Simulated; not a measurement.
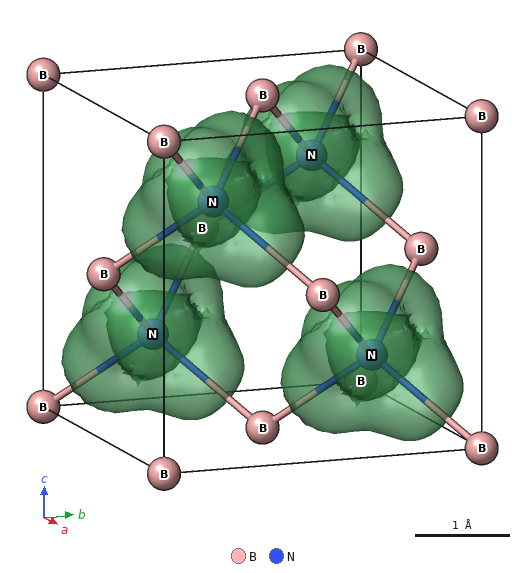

The picture shows: BN. Isosurface of the ELF at 0.7 (green), seen slightly off an axis. Core shells and regions of very low density are left out. Sticks mark near contacts.

Space group F-43m; a cell that goes back to a database of computed crystals (as listed there, or changed since), not necessarily the ambient phase.

These are results of DFT PBE, scalar-relativistic, plane waves, PAW, not measurements.

Input

```
crystal:
  lattice:
    - [0.0, 1.8123485119, 1.8123485119]
    - [1.8123485119, 0.0, 1.8123485119]
    - [1.8123485119, 1.8123485119, 0.0]
  atoms:
    - { symbol: B, position: [0.0, 0.0, 0.0] }
    - { symbol: "N", position: [0.75, 0.75, 0.75] }
basis:
  ecutwfc: 420
kpoints:
  mp_grid: { grid: [12, 12, 12] }
hamiltonian:
  xc: pbe
scf:
  occupations: { method: gaussian, width: 0.05 }
output:
  forces: true
  stress: true
  eigenvalues: true
  write_density: true
  write_potential: true
  elf: true
  volumetric_format: npy
```

Command:

```sh
dft run input.yaml --threads 1 --pin off --max-ram 2560MiB --backend cpu --events-out ev --progress --plain --runs-dir out
```

Below, planes, directions and counts refer to the conventional cell (a = 3.62 Å, b = 3.62 Å, c = 3.62 Å, α = 90.00°, β = 90.00°, γ = 90.00°).

**Where are the electrons localised?**

The surface consists of four regions on N in which the atom's valence shell and bonds are merged, counted in one cell of 8 atoms. Any copies at cell faces, edges or corners count once. Profiles from the grid: B–N (1.57 Å): the ELF peaks at about 0.95 between the atoms; a shared but strongly polarised pair.

**Does the calculation make it a metal, or give it a gap?**

It is gapped, with a Kohn–Sham gap of 4.5 eV on the k-point mesh (the band edges may lie off the mesh, which would make the gap smaller).

The PBE single point behind this (2 atoms in its input) took 1.1 s of wall time on one thread of Arm Neoverse V2, with a peak memory of 0.25 GiB. The host was shared, so the time is rough. The program was a development build.
